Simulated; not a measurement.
**Run report: TiCo, single-point calculation (part 2 of 2)**

Continued. System: TiCo (interface cell, 12 atoms in the cell). Method: DFT, PBE, plane waves, PAW, spin-polarised; cutoff 400 eV, 12×12×2 k-mesh, Gaussian smearing of 0.1 eV, collinear spins. The structure derives from a Materials Project entry. The settings are looser than a standard set-up, so the numbers are not reference values.

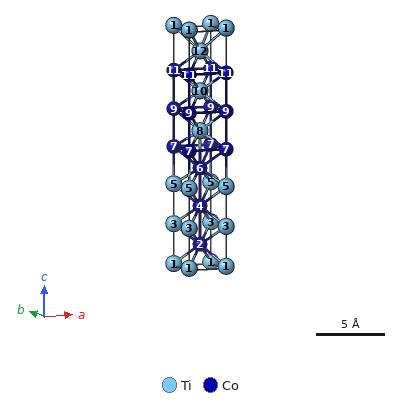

Figure 1. The structure (ball-and-stick view of the cell of the calculation, seen slightly off an axis; atoms are numbered from 1 in the order of the input).

## Output, continued
```
--- Forces (eV/Å), atoms counted from 1 ---
  atom   1  Ti     0.00000000     0.00000000    -0.00049002
  atom   2  Co     0.00000000     0.00000000     0.00010287
  atom   3  Ti     0.00000000     0.00000000     0.00010650
  atom   4  Co     0.00000000     0.00000000    -0.00053511
  atom   5  Ti     0.00000000     0.00000000     0.00064855
  atom   6  Co     0.00000000     0.00000000    -0.00010454
  atom   7  Co     0.00000000     0.00000000     0.00010454
  atom   8  Ti     0.00000000     0.00000000    -0.00064855
  atom   9  Co     0.00000000     0.00000000     0.00053511
  atom  10  Ti     0.00000000     0.00000000    -0.00010650
  atom  11  Co     0.00000000     0.00000000    -0.00010287
  atom  12  Ti     0.00000000     0.00000000     0.00049002
  max |Σ_I F_I| component: 0.00e0 eV/Å
--- Stress (GPa, compression-positive) ---
        1.048044       0.000000       0.000000
        0.000000       1.048044       0.000000
        0.000000       0.000000      -0.001141
  P = ⅓ Tr σ = 0.6983 GPa (6.983 kbar)
--- Band table (eV; the first three rows and the last of 112) ---
  k-point 0 ↑: bands = ["-79.0660", "-79.0660", "-79.0033", "-78.9833", "-78.9443", "-78.9443", "-42.3563", "-42.3554", "-42.3249", "-42.3249", "-42.3249", "-42.3249", "-42.2993", "-42.2993", "-42.2834", "-42.2537", "-42.2536", "-42.2437", "-42.2437", "-42.2288", "-42.1977", "-42.1977", "-42.1977", "-42.1977", "-40.5124", "-40.5123", "-40.2470", "-40.2436", "-40.0892", "-39.9551", "-16.8329", "-16.8248", "-16.6351", "-16.6351", "-16.6351", "-16.6351", "-16.5545", "-16.5441", "-16.4870", "-16.3653", "-16.3653", "-16.3650", "-16.3650", "-16.2453", "-16.2453", "-16.1338", "-16.0322", "-16.0322", "8.8424", "9.3946", "9.6178", "10.9322", "11.0690", "12.3288", "12.4631", "12.6209", "12.6373", "12.6431", "12.7786", "12.7837", "12.8294", "13.1443", "13.2580", "13.3843", "13.4629", "13.8458", "14.4882", "14.4882", "14.5478", "14.6709", "14.6709", "14.7178", "14.7178", "14.8040", "14.8040", "14.8200", "14.8200", "14.8475", "14.8887", "15.0969", "15.1193", "15.1671", "15.1671", "15.4014", "15.4932", "15.6234", "16.4718", "16.5782", "16.7436", "16.8843", "17.0697", "17.0976", "17.1515", "17.2563", "17.3739", "17.3739", "17.5429", "17.6967", "17.6967", "17.9201", "17.9201", "18.7281", "18.7281", "18.7680", "18.7680", "18.8600", "19.0215", "19.0950", "19.3343"]
  k-point 1 ↑: bands = ["-79.0660", "-79.0660", "-79.0033", "-78.9833", "-78.9443", "-78.9443", "-42.3563", "-42.3554", "-42.3249", "-42.3249", "-42.3249", "-42.3249", "-42.2993", "-42.2993", "-42.2834", "-42.2539", "-42.2534", "-42.2437", "-42.2437", "-42.2288", "-42.1977", "-42.1977", "-42.1977", "-42.1977", "-40.5124", "-40.5123", "-40.2470", "-40.2436", "-40.0892", "-39.9551", "-16.8326", "-16.8252", "-16.6351", "-16.6351", "-16.6351", "-16.6351", "-16.5501", "-16.5489", "-16.4866", "-16.3653", "-16.3653", "-16.3650", "-16.3650", "-16.2453", "-16.2453", "-16.1338", "-16.0322", "-16.0322", "8.8741", "9.2198", "9.9347", "10.4141", "11.6339", "12.1747", "12.3309", "12.4762", "12.6133", "12.6237", "12.8227", "12.8710", "13.0060", "13.0917", "13.1782", "13.4584", "13.4854", "13.8278", "14.4881", "14.4881", "14.5478", "14.6721", "14.6721", "14.7153", "14.7153", "14.8122", "14.8122", "14.8129", "14.8129", "14.8447", "14.8926", "15.0887", "15.1263", "15.1670", "15.1670", "15.4012", "15.4981", "15.6328", "16.4224", "16.6428", "16.7772", "16.8254", "17.0392", "17.0801", "17.1927", "17.2552", "17.4047", "17.4047", "17.5413", "17.5869", "17.5869", "18.0967", "18.0967", "18.4436", "18.4436", "18.8609", "18.9827", "18.9827", "19.0166", "19.1002", "19.2919"]
  k-point 2 ↑: bands = ["-79.0659", "-79.0659", "-79.0029", "-78.9835", "-78.9442", "-78.9442", "-42.3557", "-42.3550", "-42.3269", "-42.3268", "-42.3248", "-42.3248", "-42.3021", "-42.2982", "-42.2841", "-42.2533", "-42.2532", "-42.2446", "-42.2445", "-42.2274", "-42.1996", "-42.1996", "-42.1976", "-42.1976", "-40.5103", "-40.5102", "-40.2447", "-40.2415", "-40.0849", "-39.9554", "-16.8299", "-16.8222", "-16.6549", "-16.6549", "-16.6334", "-16.6334", "-16.5519", "-16.5420", "-16.4852", "-16.3853", "-16.3850", "-16.3637", "-16.3634", "-16.2806", "-16.2401", "-16.1181", "-16.0494", "-16.0341", "8.9774", "9.5245", "9.7438", "11.0296", "11.1596", "12.3846", "12.5143", "12.6639", "12.6802", "12.7066", "12.8152", "12.8266", "12.8879", "13.1671", "13.3021", "13.4000", "13.5237", "13.8458", "14.4031", "14.4850", "14.4875", "14.6209", "14.6400", "14.6464", "14.6841", "14.7659", "14.7825", "14.7963", "14.8100", "14.8678", "14.8906", "15.0337", "15.0352", "15.1790", "15.2285", "15.3729", "15.5744", "15.6587", "16.5842", "16.6649", "16.6916", "16.8013", "17.0370", "17.1336", "17.1825", "17.1904", "17.4290", "17.5045", "17.5684", "17.7563", "17.7733", "17.8295", "17.9502", "18.5523", "18.5685", "18.6061", "18.6495", "18.8585", "19.0275", "19.1324", "19.1549"]
  k-point 55 ↓: bands = ["-78.1045", "-78.1045", "-78.0846", "-78.0846", "-77.7386", "-77.7386", "-41.4271", "-41.4271", "-41.4009", "-41.4009", "-41.4009", "-41.4009", "-41.3916", "-41.3916", "-41.3895", "-41.3895", "-41.3895", "-41.3895", "-41.1089", "-41.1089", "-41.0293", "-41.0293", "-41.0282", "-41.0282", "-40.5656", "-40.5656", "-40.3667", "-40.3667", "-40.0136", "-40.0136", "-16.9918", "-16.9918", "-16.9917", "-16.9917", "-16.8839", "-16.8839", "-16.7991", "-16.7991", "-16.7989", "-16.7989", "-16.6597", "-16.6597", "-16.6034", "-16.6034", "-16.3134", "-16.3134", "-16.2715", "-16.2715", "12.4656", "12.4656", "12.9426", "12.9426", "13.4005", "13.4005", "13.6531", "13.6531", "14.0523", "14.0523", "14.1806", "14.1806", "14.2381", "14.2381", "14.2421", "14.2421", "14.2445", "14.2445", "14.3902", "14.3902", "14.4778", "14.4778", "14.4914", "14.4914", "14.7639", "14.7639", "14.8519", "14.8519", "15.5913", "15.5913", "15.7246", "15.7246", "16.4955", "16.4955", "16.5402", "16.5402", "16.6981", "16.6981", "16.7272", "16.7272", "16.7469", "16.7469", "16.7941", "16.7941", "16.8578", "16.8578", "17.1670", "17.1670", "18.0807", "18.0807", "18.8330", "18.8330", "19.3288", "19.3288", "19.5750", "19.5750", "19.6029", "19.6029", "19.7625", "19.7625", "19.9354"]
```

This output came from the following input.

## Input file
```yaml
crystal:
  lattice:
    - [2.9855872933, 0.0, 0.0]
    - [0.0, 2.9855872933, 0.0]
    - [0.0, 0.0, 17.89541819]
  atoms:
    - { symbol: Ti, position: [0.0, 0.0, 0.0089737685] }
    - { symbol: Co, position: [0.5, 0.5, 0.0955665334], spin: 1.09 }
    - { symbol: Ti, position: [0.0, 0.0, 0.1764130885] }
    - { symbol: Co, position: [0.5, 0.5, 0.2571725236], spin: 1.09 }
    - { symbol: Ti, position: [0.0, 0.0, 0.3441716313] }
    - { symbol: Co, position: [0.5, 0.5, 0.4159083352], spin: 1.09 }
    - { symbol: Co, position: [0.0, 0.0, 0.5007583314], spin: 1.09 }
    - { symbol: Ti, position: [0.5, 0.5, 0.5724950354] }
    - { symbol: Co, position: [0.0, 0.0, 0.6594941431], spin: 1.09 }
    - { symbol: Ti, position: [0.5, 0.5, 0.7402535781] }
    - { symbol: Co, position: [0.0, 0.0, 0.8211001332], spin: 1.09 }
    - { symbol: Ti, position: [0.5, 0.5, 0.9076928981] }
basis:
  ecutwfc: "400 eV"
kpoints:
  mp_grid: { grid: [12, 12, 2] }
hamiltonian:
  xc: pbe
scf:
  occupations: { method: gaussian, width: 0.1 }
output:
  forces: true
  eigenvalues: true
  stress: true
magnetization:
  spin_polarized: true
accuracy: high
```

Launch command:
```bash
dft run input.yaml --threads 2 --pin off --max-ram 5120MiB --backend cpu --events-out ev --progress --plain --runs-dir out
```

## Summary

| quantity | value |
| --- | --- |
| outcome | converged |
| electrons treated | 174 |
| free energy | −45758.9577 eV |
| Fermi energy | 16.530 eV |
| gap on the k-point mesh | none (metallic) |
| net moment of the cell | 3.87 μB |
| integrated absolute moment | 6.48 μB |
| largest force (length of the vector) | 0.001 eV/Å |
| hardware | 2 threads of Intel Xeon @ 2.50GHz (Skylake/Cascade Lake), 32 GiB of memory available, shared host |
| wall time | 3.6 min (CPU time 7 min) |
| peak memory | 1.6 GiB |

## Remarks

Settings noted for this run: accuracy set to high; basis.ecutwfc set to 400 eV (from 420). These settings are looser than, or depart from, a standard set-up, so the numbers are not reference values for this system. Warnings of the run: the cutoff is below the recommended one.
